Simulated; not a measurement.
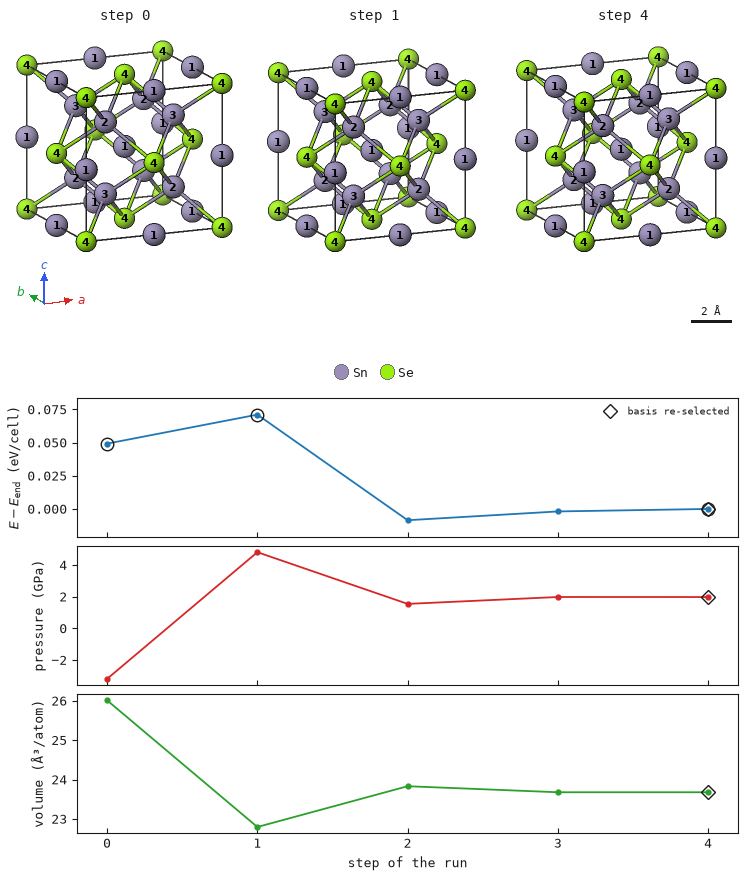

Frames of a relaxation of a crystal of Sn3Se (set up in Fm-3m), marked on the history of the run. A ball-and-stick model of the conventional cell (4 times the calculation's cell), seen slightly off an axis. Lengths and directions refer to the drawn axes.

The run lets cell and atoms move.

These are results of Kohn-Sham DFT of a periodic cell, PBEsol, built-in PAW, not measurements.

Input file:
```yaml
crystal:
  lattice:
    - [0.0, 3.733138, 3.733138]
    - [3.733138, 0.0, 3.733138]
    - [3.733138, 3.733138, 0.0]
  atoms:
    - { symbol: Sn, position: [0.5, 0.5, 0.5] }
    - { symbol: Sn, position: [0.75, 0.75, 0.75] }
    - { symbol: Sn, position: [0.25, 0.25, 0.25] }
    - { symbol: Se, position: [0.0, 0.0, 0.0] }
hamiltonian:
  xc: pbesol
  pseudopotentials: { kind: paw }
kpoints:
  mp_grid: { grid: [6, 6, 6] }
scf:
  occupations: { method: fermi_dirac, width: 0.05 }
output:
  forces: true
  stress: true
  eigenvalues: true
  write_density: true
  write_potential: true
  elf: true
  volumetric_format: npy
relax:
  f_tol: 0.01
  max_steps: 40
  cell: { stress_tol: 0.05, p_target: 2.0 }
```

Launched with:
```bash
dft run input.yaml --threads 2 --pin off --max-ram 5632MiB --backend cpu --events-out ev --progress --plain --runs-dir out
```

Describe the path.

The energy falls by 49.2 meV per cell of the calculation in 3 accepted moves (4 points after the start). With the target pressure of 2 GPa, the enthalpy E + pV changes by −0.166 eV per cell of the calculation. All forces vanish by symmetry, so only the cell relaxes. The pressure goes from −3.19 to 1.98 GPa. The SCF was repeated once at an unchanged geometry on a basis and grid sized afresh for the cell, which shifted the energy by 1.9 meV per cell of the calculation at most. No atom moves by more than 0.005 Å relative to the cell. The volume changes by −9.0 %, with a = b = c 7.466 → 7.236 Å (−3.1 %). Near-neighbour distances that change, for instance: Sn2–Se4 3.233 → 3.133 Å. The space group stays Fm-3m (No. 225). Cost: 9.9 s on 2 threads of Arm Neoverse V2, on a shared host, peak memory 0.4 GiB. Energy changes below include the shifts from bases selected anew. From step 0 to 1: volume −12.4 %, energy +21.9 meV per cell of the calculation. From step 1 to 4: volume +3.9 %, energy −71.1 meV per cell of the calculation.

| step | E − E(0), meV/atom | pressure, GPa | volume, Å³/atom | note |
| --- | --- | --- | --- | --- |
| 0 | 0.00 | -3.19 | 26.013 |  |
| 1 | 5.47 | 4.81 | 22.796 |  |
| 2 | -14.43 | 1.55 | 23.831 |  |
| 3 | -12.78 | 1.98 | 23.678 |  |
| 4 | -12.31 | 1.98 | 23.678 | same geometry, new basis |
